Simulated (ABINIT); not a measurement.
## Run report: TlBr, band-structure run (part 4 of 4)

Continued. System: TlBr (Pm-3m, 2 atoms in the cell). Method: Kohn-Sham DFT of a periodic cell, r2SCAN, JTH PAW PBE v2.0, no spin polarisation (ABINIT 10.8.3); cutoff 707.5 eV, 7×7×7 k-mesh, fermi-dirac of 0.05 eV. The structure derives from an entry of the Crystallography Open Database.

Geometry of the input (Å; fractional positions):
```
3.9800  0.0000  0.0000
0.0000  3.9800  0.0000
0.0000  0.0000  3.9800
Tl 0.0000  0.0000  0.0000
Br 0.5000  0.5000  0.5000
```

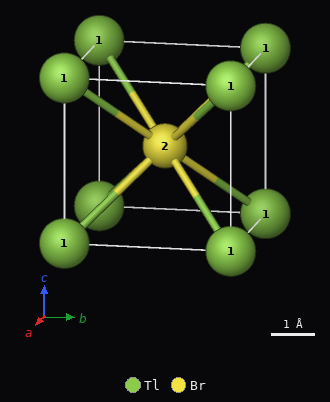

The input geometry (ball-and-stick view of the cell of the calculation, seen slightly off an axis; atoms are numbered from 1 in the order of the input).

### Output, continued
```
 -12.55236   -9.23982   -9.22612   -9.20046   -9.10408   -9.08218   -2.13433   -0.97252
  -0.82700   -0.68233    4.06449    4.37861    5.04871   13.14215   13.81826   14.25626
  18.39660   18.55538   18.69564   18.79039
 kpt#  34, nband= 20, wtk=  1.00000, kpt=  0.3125  0.5000  0.3125 (reduced coord)
 -12.61122   -9.22785   -9.20068   -9.16203   -9.14117   -9.09684   -2.73706   -1.01518
  -0.59301   -0.52296    4.50109    4.92797    6.27874   12.12660   12.87729   13.54664
  17.79318   17.81772   17.86841   18.18147
 kpt#  35, nband= 20, wtk=  1.00000, kpt=  0.2500  0.5000  0.2500 (reduced coord)
 -12.67372   -9.21389   -9.18383   -9.17320   -9.13903   -9.11513   -3.31050   -0.92136
  -0.32012   -0.23492    5.08325    5.21535    7.47530   11.66846   11.92730   12.87451
  16.40817   17.16530   17.21534   17.70975
 kpt#  36, nband= 20, wtk=  1.00000, kpt=  0.1875  0.5000  0.1875 (reduced coord)
 -12.72968   -9.22521   -9.20012   -9.14961   -9.13821   -9.13376   -3.78310   -0.66652
  -0.09807    0.20343    4.99216    5.77555    8.15958   11.06546   12.03675   12.78797
  14.95146   16.69837   16.73357   17.26582
 kpt#  37, nband= 20, wtk=  1.00000, kpt=  0.1250  0.5000  0.1250 (reduced coord)
 -12.77258   -9.25941   -9.18854   -9.15470   -9.15329   -9.12806   -4.12802   -0.28249
   0.10856    0.66057    4.39283    6.51205    8.03905   10.37228   13.12050   13.64217
  13.64870   16.38473   16.46161   16.91142
 kpt#  38, nband= 20, wtk=  1.00000, kpt=  0.0625  0.5000  0.0625 (reduced coord)
 -12.79912   -9.28185   -9.18097   -9.17082   -9.16730   -9.11717   -4.33620    0.12050
   0.25799    1.03202    3.76991    7.15264    7.62528    9.91951   12.66476   14.58924
  14.78530   16.22813   16.52825   16.70258
 kpt#  39, nband= 20, wtk=  1.00000, kpt=  0.0000  0.5000  0.0000 (reduced coord)
 -12.80806   -9.28972   -9.17832   -9.17832   -9.17202   -9.11360   -4.40563    0.31295
   0.31295    1.18038    3.49144    7.43042    7.43042    9.76157   12.27216   15.23836
  15.51392   16.50894   16.82631   16.91557

== END DATASET(S) ==============================================================
================================================================================

 -outvars: echo values of variables after computation  --------
            acell      1.0000000000E+00  1.0000000000E+00  1.0000000000E+00 Bohr
           etotal1    -2.6725218481E+00
            fcart1    -0.0000000000E+00 -0.0000000000E+00 -0.0000000000E+00
                      -0.0000000000E+00 -0.0000000000E+00 -0.0000000000E+00
            rprim      7.5211099760E+00  0.0000000000E+00  0.0000000000E+00
                       0.0000000000E+00  7.5211099760E+00  0.0000000000E+00
                       0.0000000000E+00  0.0000000000E+00  7.5211099760E+00
           strten1    -2.5443794274E-06 -2.5443794274E-06 -2.5443794274E-06
                       0.0000000000E+00  0.0000000000E+00  0.0000000000E+00
           xangst      0.0000000000E+00  0.0000000000E+00  0.0000000000E+00
                       1.9899999986E+00  1.9899999986E+00  1.9899999986E+00
             xred      0.0000000000E+00  0.0000000000E+00  0.0000000000E+00
                       5.0000000000E-01  5.0000000000E-01  5.0000000000E-01
 Calculation completed.
```

The r2SCAN band structure behind this (2 atoms in its input) took 3.4 min (wall time) on one thread of Arm Neoverse V2. Command: `abinit run.abi > log 2>&1`. The host was shared with other jobs.
